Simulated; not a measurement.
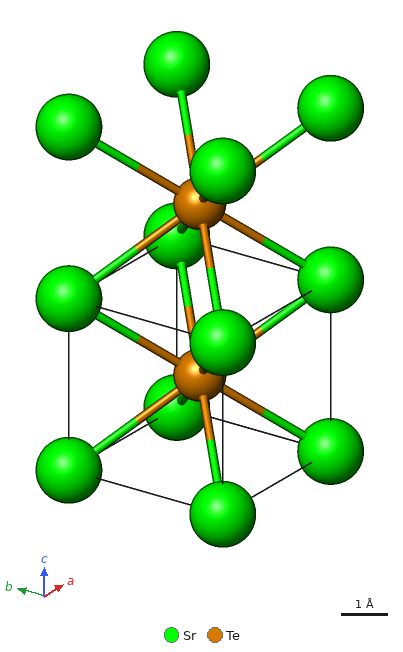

The starting point is a symmetric starting cell of SrTe. Style: ball-and-stick. Shown: the cell of the calculation, repeated 1 × 1 × 2 with one cell outlined, from a free direction.

The calculation used DFT PBEsol, scalar-relativistic, plane waves, PAW. (plane-wave cutoff 420 eV; k-point mesh 10 × 10 × 10; occupations gaussian; smearing width 0.05 eV; no spin polarisation)

The variant: The cell is strained by −3.5 % along [1 1 1] and +8.5 % across it (volume +13.8 %), the atoms keeping their fractional coordinates. No relaxation follows. The starting cell wasn't computed here and needn't be at equilibrium, so pressure and forces aren't due to the change alone.

Q: Predict the response.

A: The pressure is −4.5 GPa (not all of it need come from the change, since the unchanged cell can be under pressure at this level too). The principal stresses (compression positive) are −4.2 GPa along [1 1 1] and −4.6 GPa across it. All forces vanish by symmetry. Some distances before and after: Sr–Te 3.540 → 3.418 to 3.798 Å. The space group (tolerance 0.01 Å) goes from Pm-3m (No. 221) to R-3m (No. 166).

The changed structure in the same view:

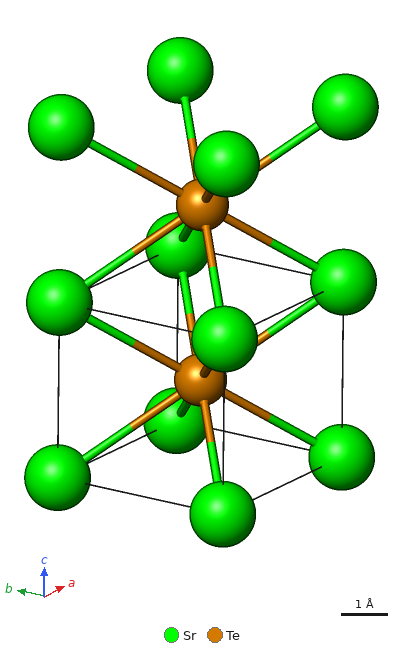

The PBEsol single point behind this (2 atoms in its input) took 26 s on one thread (processor not recorded). The command was `dft run input.yaml --threads 1 --pin off --max-ram 1331MiB --backend cpu --events-out ev --progress --plain --runs-dir out`. The program was a development build.
